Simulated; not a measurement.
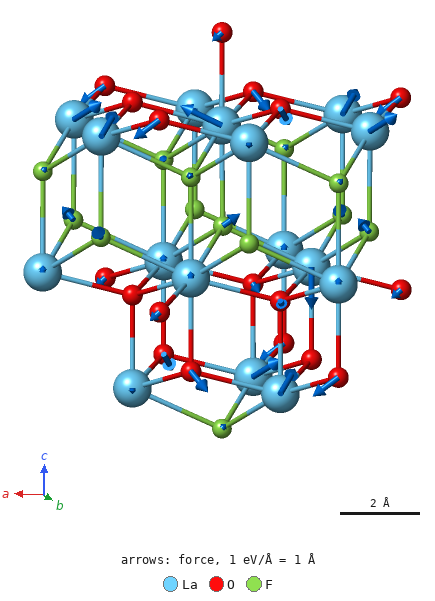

Starting geometry of a defect cell of composition La8O8F7 (cell charge +1) with the computed forces as blue arrows. The picture is a ball-and-stick view of the atoms within 5.8 Å of the atom that moves most (axes of the conventional cell (3 times the calculation's cell)), seen from a free direction. Lengths and directions refer to the drawn axes.

Theory: DFT PBEsol, scalar-relativistic, plane waves, PAW. Settings: plane-wave cutoff 420 eV; k-point mesh 2 × 2 × 2; occupations gaussian; smearing width 0.02 eV; collinear spin; atoms relaxed in a fixed cell; force threshold 0.03 eV/Å; at most 40 steps.

**What follows when this structure is relaxed?**

It isn't relaxed: the largest force vector, on La atoms, is 1.21 eV/Å. The final displacements follow the starting forces only in part (cosine between the two patterns 0.74). The largest moves, 0.14 Å, are those of F atoms. Largest moves by element: F 0.14 Å, O 0.08 Å, La 0.05 Å. The cell doesn't change. Near-neighbour distances that change, for instance: F–La 2.577 → 2.672 Å, F–La 2.543 → 2.487 Å, F–La 2.582 → 2.531 Å, La–O 2.396 → 2.346 Å. Among the angles between lasting bonds that change: La–F–La 116.3° → 123.7°, La–O–La 114.2° → 119.5°, La–F–La 102.6° → 98.4°. The energy falls by 0.326 eV per cell of the calculation in 4 accepted moves (6 points after the start). The largest force component goes from 1.1 to 0.018 eV/Å. The line search rejected the trial step at point 1 of the run, counted from 0. 1 step only repeated the SCF at the same geometry. The program noted that the starting moments weren't kept. Cost: 57 s on 8 threads of Intel(R) Xeon(R) Processor @ 2.70GHz, on a shared host, peak memory 1.8 GiB.

Limits of the set-up: the periodic images lie only 8.0 Å apart, so the values are limited by the cell's size; the cell is charged, on a uniform background, and energies carry no finite-size correction.
